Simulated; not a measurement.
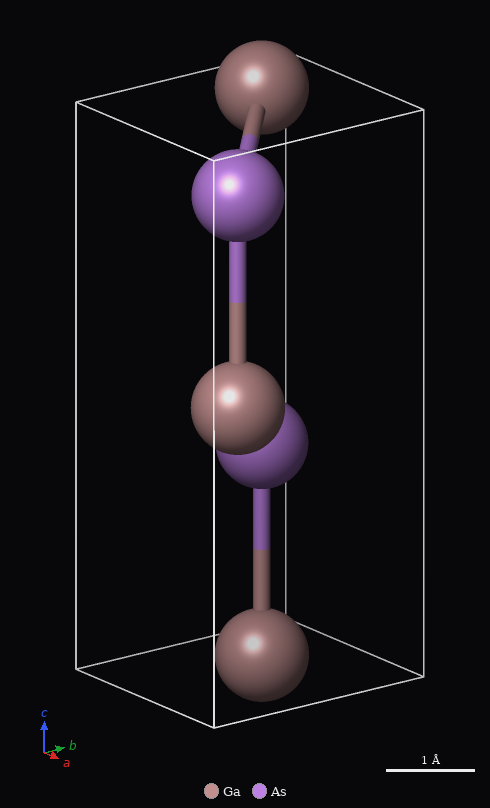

Shown here is a ball-and-stick view of the crystal, taken slightly off an axis. The parallelepiped is the conventional unit cell.

The box has a = 3.989 Å, b = 3.989 Å, c = 6.569 Å, α = 90.00°, β = 90.00°, γ = 120.00°.

Counted as bonded: As–Ga up to 3.08 Å (cut-off distances).

What is the chemical formula?

GaAs. The cell holds 2 Ga, 2 As, counting shared atoms by their share.

What is the Hermann-Mauguin symbol of the space group?

P6_3mc (No. 186), with Ga on 2b and As on 2b.

To which structure type does it belong?

Wurtzite.

Describe the connectivity.

The bonds build a three-dimensional framework.

Starting structure: a structure listed in the Materials Project. The structure drawn was relaxed with the program, DFT, PBEsol, plane waves, PAW.

The PBEsol relaxation behind this (4 atoms in its input) took 16 s (wall time) on 2 threads of Arm Neoverse N1, with a peak memory of 0.36 GiB. The host was shared, so the time is rough. The program was a development build.
